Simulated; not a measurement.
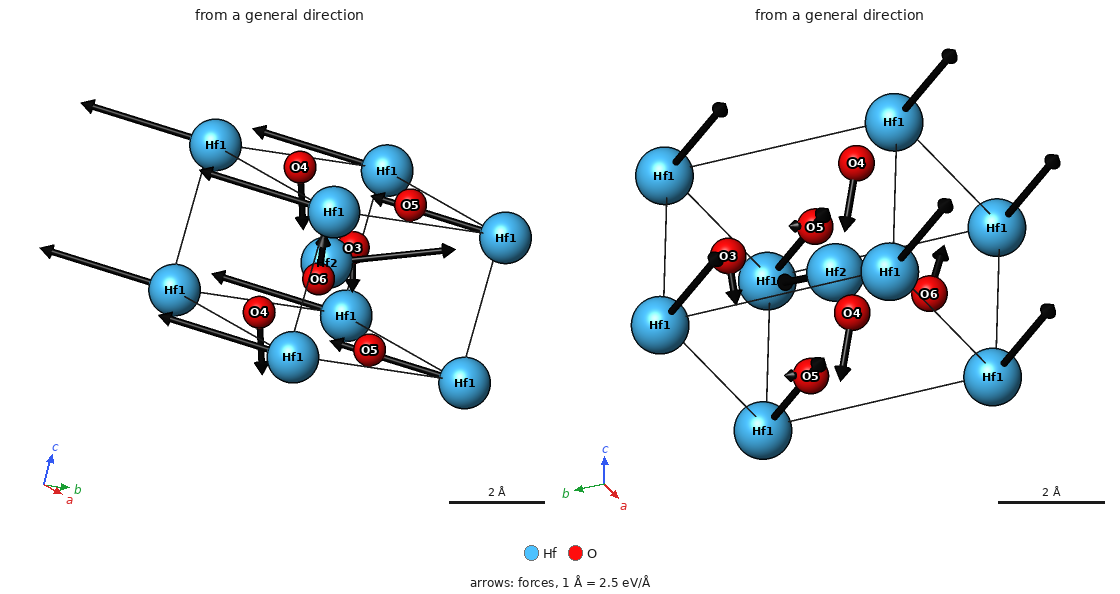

The crystal in a spheres-only representation, seen from two general directions. The frame is the simulation cell; atoms at its boundary are shown with their periodic copies. The arrows are the computed forces on the atoms.

System: HfO2. Computational set-up: DFT r2SCAN, scalar-relativistic, plane waves, PAW, an energy cutoff of 500 eV, k-points on a 6×6×8 grid, Gaussian smearing of 0.05 eV, no spin polarisation.

Question: Is the structure at a minimum of the energy?

Answer: No. The atoms still feel forces of up to about 6.2 eV/Å, far above a usual threshold of 0.01 to 0.03 eV/Å.

The structure comes from a structure listed in the Materials Project. The cell was then strained or its atoms displaced on purpose. It was run through an electronic-structure code as a DFT input.

Time and hardware: the r2SCAN single point behind this (6 atoms in its input) took 72 s (wall time) on 2 threads of Intel Xeon Platinum 8259CL (Skylake/Cascade Lake), with a peak memory of 0.85 GiB. The host was shared, and the program was a development build.
